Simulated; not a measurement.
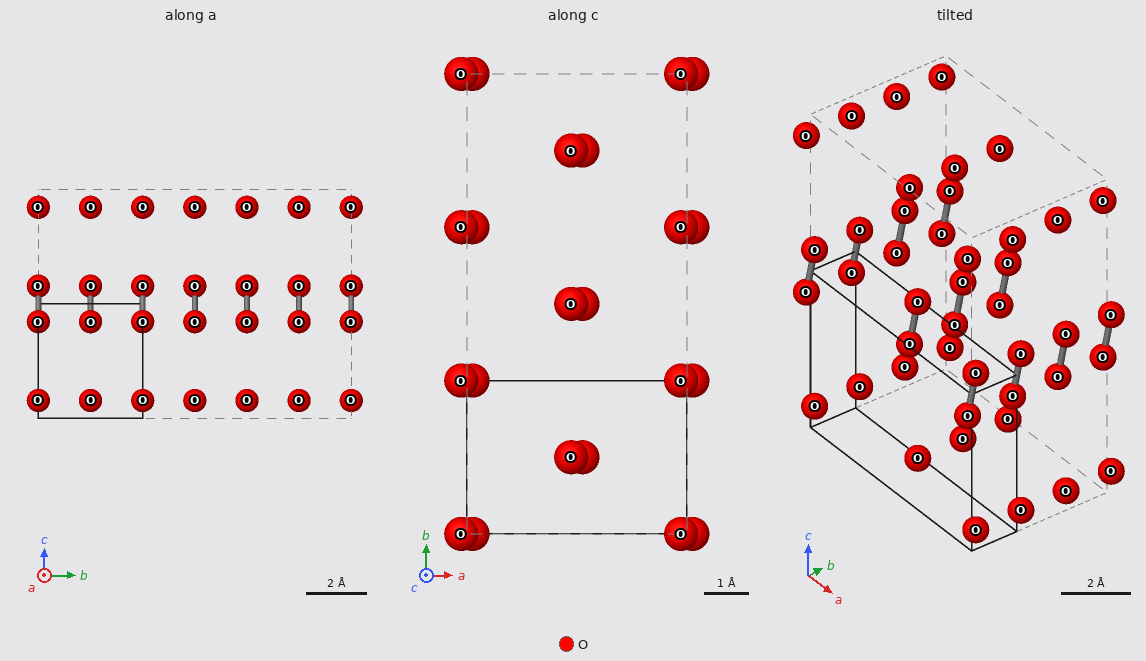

An orthographic ball-and-stick view of the structure, along the a axis, along the c axis and slightly off an axis. The drawing covers 1×3×2 cells, and the solid lines enclose one conventional unit cell. Cell: a = 6.026 Å, b = 3.513 Å, c = 4.610 Å, α = 90.00°, β = 123.29°, γ = 90.00°.

- The element is oxygen.
- The lattice is base-centred monoclinic and the space group C2/m (No. 12).
- The cell holds four atoms.
- O is linked to one O at about 1.3 Å.
- The bonds build separate O2 groups.

It goes back to a structure listed in the Materials Project. The cell was then strained or its atoms displaced on purpose. It was run through an electronic-structure code as a DFT input.

At this level of theory the cell isn't at rest (stretched, at -8 GPa and force components up to 3.6 eV/Å), so its distances can differ from those at equilibrium, the more so the softer the solid.

The run behind this (2 atoms in its input) took 98 s (wall time) on one thread of Arm Neoverse V1, with a peak memory of 2.2 GiB. The host was shared with other jobs. The program was a development build.
